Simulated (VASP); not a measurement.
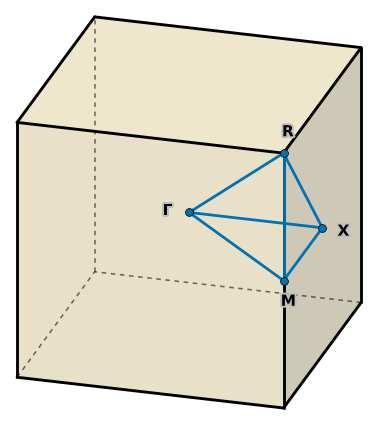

The figure shows the first Brillouin zone with its special points and a band path. Crystal: ScRh3C, a cell listed in the Materials Project, as set up for an electronic-structure calculation. Symmetry computed with spglib at a tolerance of 0.002 Å; standard conventional cell.

Labels and path follow the convention of Hinuma et al. (2017), as computed by seekpath.

Q: Which Bravais lattice has this zone?

A: A simple cubic lattice (cP; extended symbol cP2). The zone is a cube: 6 faces (6 with 4 edges), 12 edges, 8 vertices.

Q: Write the standard path through the labelled points.

A: Γ–X–M–Γ–R–X | R–M

The PBE single point behind this (5 atoms in its input) took 52 s of wall time on one MPI rank of Intel Xeon Platinum 8488C (Sapphire Rapids). The host was shared with other jobs, which can slow a run.
